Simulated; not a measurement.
System: Re (space group P6_3/mmc).

How it was computed, with an electronic-structure code: all-electron LAPW DFT, no spin polarisation; energies at scaled volumes of the given cell, shape and fractions fixed, counted from the fit's minimum, third-order Birch-Murnaghan fit. All runs: no spin polarisation.

```tsv
setting	value
k mesh	11×11×3
occupations	Fermi–Dirac
smearing width	0.05 eV
potentials	all electron LAPW, scalar relativistic
```

Predict the pressure against volume, with one curve for each functional. The cases: r2SCAN; LDA.

The fitted equilibrium volumes, smallest first, are LDA 14.325, r2SCAN 14.689 Å³/atom. The fitted bulk moduli, smallest first, are r2SCAN 386.7, LDA 402.2 GPa. For r2SCAN, the pressure falls from 23.29 GPa at volume 13.92 Å³/atom to −22.22 GPa at 15.70 Å³/atom, and changes sign near 14.69 Å³/atom. For LDA, the pressure falls from 12.20 GPa at volume 13.92 Å³/atom to −30.13 GPa at 15.70 Å³/atom, and changes sign near 14.33 Å³/atom.

r2SCAN:
| volume (Å³/atom) | pressure (GPa) |
| --- | --- |
| 13.92 | 23.29 |
| 14.22 | 13.53 |
| 14.51 | 4.74 |
| 14.81 | −3.14 |
| 15.11 | −10.22 |
| 15.40 | −16.55 |
| 15.70 | −22.22 |

LDA:
| volume (Å³/atom) | pressure (GPa) |
| --- | --- |
| 13.92 | 12.20 |
| 14.22 | 3.06 |
| 14.51 | −5.13 |
| 14.81 | −12.46 |
| 15.11 | −19.03 |
| 15.40 | −24.90 |
| 15.70 | −30.13 |

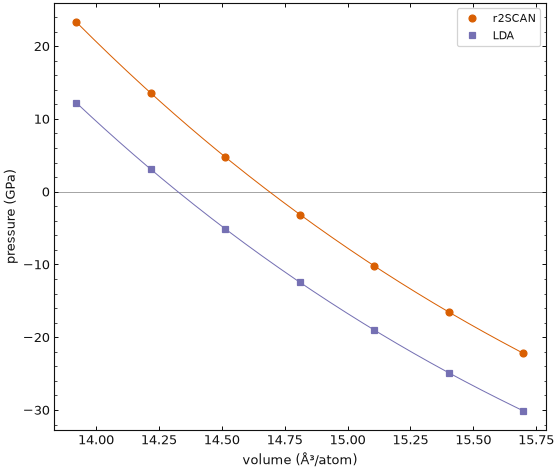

Limits of the calculation: the atomic fractions, and in a volume scan the shape, are frozen while scaling, which makes layered, chain and framework solids too stiff.

Wall time of the runs with 4 atoms in the input: LDA equation of state, 3.1 min; r2SCAN equation of state, 4 min. They ran on 2 threads of Arm Neoverse V2. This isn't a like-for-like benchmark. The hosts were shared, so the times are rough. The program was a development build.
